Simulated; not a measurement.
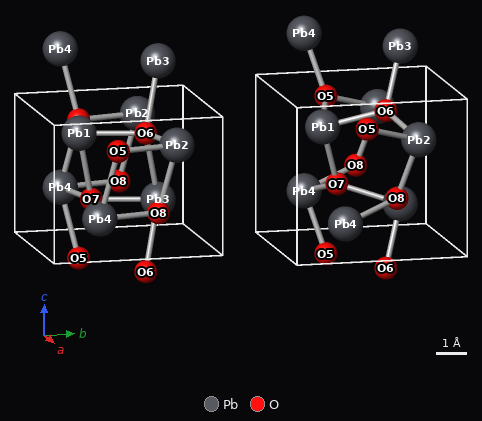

Two geometries of a crystal of PbO (built on the database structure type), drawn at one scale. One is the start of a relaxation, the other its converged end. Style: ball-and-stick. Shown: the cell of the calculation, slightly off an axis.

All numbers below come from DFT, PBE-D3(BJ), plane waves, PAW. Settings: plane-wave cutoff 420 eV; k-point mesh 4 × 4 × 4; occupations fermi dirac; smearing width 0.02 eV; no spin polarisation; cell and atoms relaxed; force threshold 0.005 eV/Å.

Q: Which one is relaxed?

A: The left one is the relaxed one. The largest moves relative to the cell, 0.35 Å, are those of O5, O6, O7 and O8. O7 goes along [1 −1 −2]. By element the largest moves are O 0.35 Å, Pb 0.29 Å. The drawn cell changes as follows: a 5.791 → 5.544 Å (−4.3 %), b 5.955 → 5.886 Å (−1.2 %), c 5.452 → 4.793 Å (−12.1 %); the volume changes by −16.8 %. Among the contacts that change: Pb1–O7 3.449 → 2.493 Å, Pb1–O7 (another image) 2.255 → 2.493 Å, Pb1–O5 2.257 → 2.285 Å. New near contacts form, among them: Pb1–O7 (3.45 → 2.49 Å), Pb2–O8 (3.45 → 2.49 Å), Pb3–O6 (3.45 → 2.49 Å), Pb4–O5 (3.45 → 2.49 Å). Among the angles between lasting bonds that change: Pb2–O6–Pb3 113.1° → 96.7°, Pb1–O6–Pb3 115.0° → 99.6°, O5–Pb2–O8 95.3° → 80.4°. The space group (tolerance 0.01 Å) goes from Pca2_1 (No. 29) to Pbcm (No. 57). Over 13 accepted moves (17 points after the start) the energy falls by 0.249 eV per cell of the calculation. The largest force component goes from 0.067 to 0.0016 eV/Å. Pressure: −1.41 GPa at the start and −0.03 GPa at the end. The line search rejected the trial steps at points 8, 11 of the run, counted from 0. At 2 points the geometry stayed and the basis and grid were re-selected for the new cell (energy shift of 20.3 meV per cell of the calculation at most each time).

Cost: the PBE-D3(BJ) relaxation behind this (8 atoms in its input) took 1.7 min of wall time on 4 threads of Intel Xeon Platinum 8259CL (Skylake/Cascade Lake), with a peak memory of 0.63 GiB. Launch command: `dft run input.yaml --threads 4 --pin off --max-ram 6451MiB --backend cpu --events-out ev --progress --plain --runs-dir out`. The host was shared, and the program was a development build.
